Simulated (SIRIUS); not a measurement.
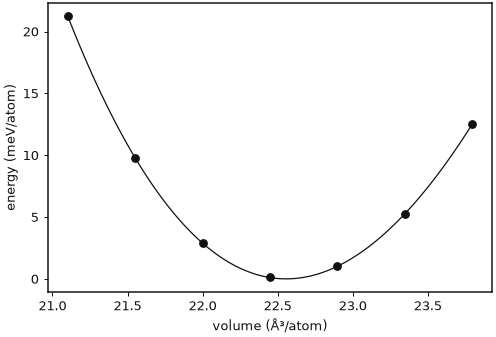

The picture above shows the energy against volume for CaSi₂, space group R-3m (No. 166).

Cell as given: a = 5.725 Å, b = 5.725 Å, c = 5.725 Å, α = 39.17°, β = 39.17°, γ = 39.17°; 3 atoms.

Method: all-electron LAPW DFT, no spin polarisation; energies at scaled volumes of the given cell, shape and fractions fixed, counted from the fit's minimum, third-order Birch-Murnaghan fit (SIRIUS 7.12.0). Level: PBE.

- k mesh: 8×8×8
- occupations: Fermi–Dirac
- smearing width: 0.05 eV
- potentials: all electron FP LAPW
- program settings: basis apw+lo standard, gk cutoff 3.55 1/bohr, pw cutoff 20 1/bohr

**Give the fitted equation-of-state parameters.**

A third-order Birch–Murnaghan fit gives V0 = 22.56 Å³/atom, B0 = 64.6 GPa and B′ = 4.2.

Note: shape and atomic fractions are frozen while scaling, which makes layered, chain and framework solids too stiff.

Timing: the PBE equation of state behind this (3 atoms in its input) took 9.7 min on one thread of Intel Xeon 6975P-C (Granite Rapids). The host was shared, so the time is rough.
